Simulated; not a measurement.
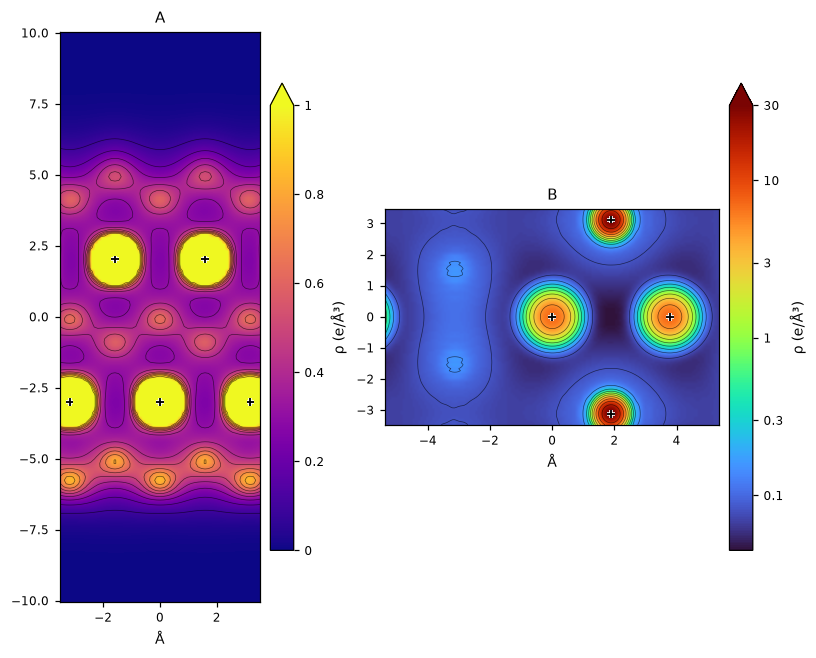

The valence charge density (pseudo) of 2 systems, each on a plane through atoms (crosses mark nuclei in the plane).

These are results of an electronic-structure code, DFT PBE, scalar-relativistic, plane waves, PAW, not measurements.

System 1: CaMg₂, the (11̄0) plane of the conventional cell. Space group P6₃/mmc.

System 2: W (slab), the (010) plane of the calculation cell, a cut from vacuum to vacuum. 

```yaml
crystal:
  lattice:
    - [3.18356, 0.00000, 0.00000]
    - [-1.59178, 5.03364, 0.00000]
    - [0.00000, 0.00000, 27.08074]
  atoms:
    - { symbol: W, position: [0.29330, 0.58669, 0.28443] }
    - { symbol: W, position: [0.60463, 0.20917, 0.31418] }
    - { symbol: W, position: [0.90104, 0.80207, 0.35064] }
    - { symbol: W, position: [0.19889, 0.39762, 0.38916] }
    - { symbol: W, position: [0.49806, 0.99645, 0.42553] }
    - { symbol: W, position: [0.79954, 0.59900, 0.46288] }
    - { symbol: W, position: [0.10000, 0.20000, 0.50000] }
    - { symbol: W, position: [0.40046, 0.80100, 0.53712] }
    - { symbol: W, position: [0.70194, 0.40355, 0.57447] }
    - { symbol: W, position: [0.00111, 0.00238, 0.61084] }
    - { symbol: W, position: [0.29896, 0.59793, 0.64936] }
    - { symbol: W, position: [0.59537, 0.19083, 0.68582] }
    - { symbol: W, position: [0.90670, 0.81331, 0.71557] }
```

Which map belongs to which system?

Panel A is system 2, W: the plane holds W. Panel B is system 1, CaMg₂: the plane holds Ca and Mg. Ca–Ca (3.78 Å): the density is about 0.04 e/Å³ at the midpoint.

Wall time of the runs: PBE cell relaxation (12 atoms), 40 s on 4 threads of AMD EPYC 7R32 (Zen 2); PBE relaxation (13 atoms), 6.9 min on 2 threads of Intel Xeon 6975P-C (Granite Rapids). Launch command of the longer: `dft run input.yaml --threads 2 --pin off --max-ram 5120MiB --backend cpu --events-out ev --progress --plain --runs-dir out`. The times give a sense of scale, and aren't a controlled comparison. The hosts were shared with other jobs. The program was a development build.
